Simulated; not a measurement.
# Calculations on CaC$_{2}$

### Vibrations

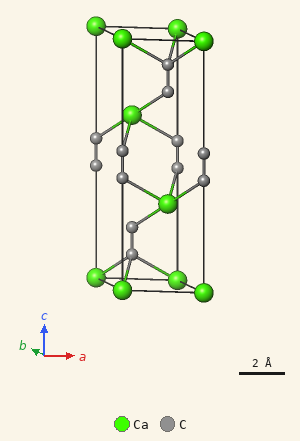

Lattice vibrations of crystalline CaC2 relaxed at 1 GPa, space group R-3m (No. 166), at the zone centre. Style: ball-and-stick. Shown: the conventional cell (3 times the calculation's cell), slightly off an axis. Lengths and directions refer to the drawn axes.

These are results of an electronic-structure code, DFT LDA, scalar-relativistic, plane waves, PAW, not measurements.

Input file:
```yaml
crystal:
  lattice:
    - [1.8756916451, 1.0829310762, 3.8352268269]
    - [-1.8756916451, 1.0829310762, 3.8352268269]
    - [0.0, -2.1658621525, 3.8352268269]
  atoms:
    - { symbol: Ca, position: [0.0, 0.0, 0.0] }
    - { symbol: C, position: [0.5540725061, 0.5540725061, 0.5540725061] }
    - { symbol: C, position: [0.4459274939, 0.4459274939, 0.4459274939] }
basis:
  ecutwfc: 420
kpoints:
  mp_grid: { grid: [9, 9, 9] }
hamiltonian:
  xc: lda
scf:
  occupations: { method: fixed }
output:
  eigenvalues: true
phonons:
  method: dfpt
  dielectric: true
  rigid_motions: translations
  eigenvectors: true
```

Frequencies are those without the non-analytic (LO–TO) term.

Which optical modes does it have, at what frequencies, and is it stable there?

Answer. The calculation's cell holds 3 atoms, so there are 6 optical modes, in 4 levels. The optical modes span A₂u + E_g + E_u + A₁g. No level is unstable.

```
level  symmetry  frequency (cm⁻¹)         activity
    1       A₂u               249  infrared-active
    2       E_g               274     Raman-active
    3       E_u               301  infrared-active
    4       A₁g              1940     Raman-active
```

The modes drawn as arrows (one member of each degenerate set):

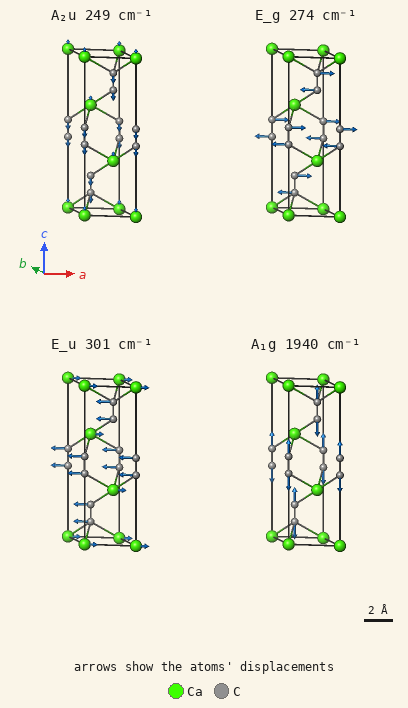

### One mode

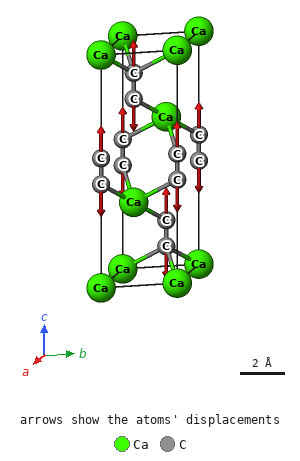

One vibrational mode of crystalline CaC₂ relaxed at 12 GPa at the zone centre. The red arrows give the relative displacements of the atoms. The picture is a ball-and-stick view of the conventional cell (3 times the calculation's cell), seen slightly off an axis. Lengths and directions refer to the drawn axes.

Level of theory: DFT LDA, scalar-relativistic, plane waves, PAW.

Input file:
```yaml
crystal:
  lattice:
    - [1.8011778376, 1.0399105094, 3.6815828069]
    - [-1.8011778376, 1.0399105094, 3.6815828069]
    - [0.0, -2.0798210187, 3.6815828069]
  atoms:
    - { symbol: Ca, position: [0.0, 0.0, 0.0] }
    - { symbol: C, position: [0.5559358742, 0.5559358742, 0.5559358742] }
    - { symbol: C, position: [0.4440641258, 0.4440641258, 0.4440641258] }
basis:
  ecutwfc: 420
kpoints:
  mp_grid: { grid: [9, 9, 9] }
hamiltonian:
  xc: lda
scf:
  occupations: { method: fixed }
output:
  eigenvalues: true
phonons:
  method: dfpt
  dielectric: true
  rigid_motions: translations
  eigenvectors: true
```

Frequencies are those without the non-analytic (LO–TO) term.

What mode is this, and where does it lie in the spectrum?

This is the A₁g mode at 246.4 meV, the highest optical level, Raman-active by symmetry. The Ca atoms stay at rest; all motion is along c; atoms of one kind move against one another, with no net shift of their sublattice; it stretches the shortest C–C bonds (1.24 Å).

### Softest mode

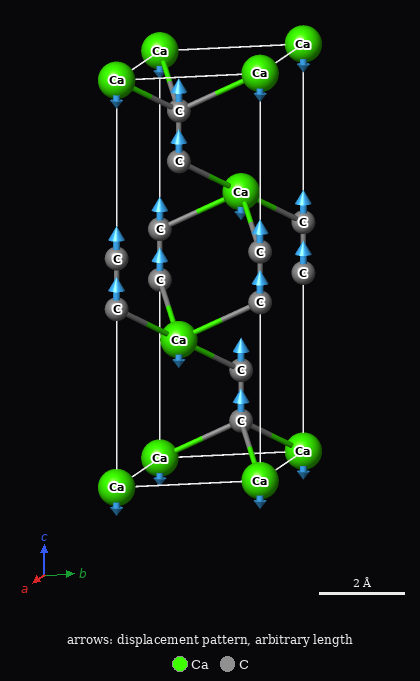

The lowest optical mode of solid CaC2 relaxed at 40 GPa, space group R-3m (No. 166), at the zone centre. The blue arrows are the displacements of the atoms (eigenvector over the root of the mass), of arbitrary overall length and sign. A ball-and-stick model of the conventional cell (3 times the calculation's cell), seen slightly off an axis. Lengths and directions refer to the drawn axes.

Computed with an electronic-structure code, DFT LDA, scalar-relativistic, plane waves, PAW. Settings: plane-wave cutoff 420 eV; k-point mesh 9 × 9 × 9; occupations fixed; target pressure 40 GPa; no spin polarisation.

Frequencies are those without the non-analytic (LO–TO) term.

Is the structure stable against all modes at this point?

Yes: this softest mode has a real frequency, and so have all others here. That speaks for this wave vector alone: the rest of the zone wasn't checked in this run. This is the A₂u mode at 10.0 THz, the lowest optical level, infrared-active by symmetry. The C sublattice moves against the Ca sublattice, along c; the kinetic energy is shared as C 63 %, Ca 37 %. Its infrared intensity is 7.3 (D/Å)²/amu.

Timing: 3 timed runs behind this (LDA phonon) took 42 to 46 s of wall time each, on one thread (processor not recorded). The program was a development build.
